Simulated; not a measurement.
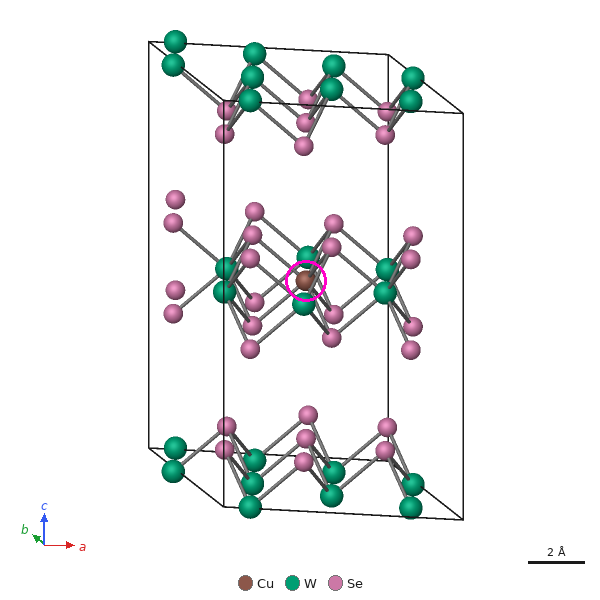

An orthographic ball-and-stick view of the structure, slightly off an axis. Atoms at the boundary of the supercell (the box) are drawn once for each face, edge or corner they touch. The host is WSe$_{2}$, in a cell of 42 sites, and the cell is neutral. A ring marks the defect's site.

> Spot the defect.

Copper on a tungsten site (a substitutional impurity). It is bonded to six Se in a trigonal prismatic arrangement at about 2.5 Å. Not all metal-metal contacts are counted.

Starting structure: a structure listed in the Materials Project, repeated into a supercell with a point defect put in. Earlier steps of the study, as a rule a relaxation of our own, may have changed the cell and positions, so they can lie some per cent off the listed ones. It was set up as input for a calculation with the program.

Timing: the PBE relaxation behind this (42 atoms in its input) was stopped at its time limit after 6.8 min of wall time on 4 threads of Arm Neoverse V2, with a peak memory of 7 GiB. The machine was shared, so the time is rough. The program was a development build.
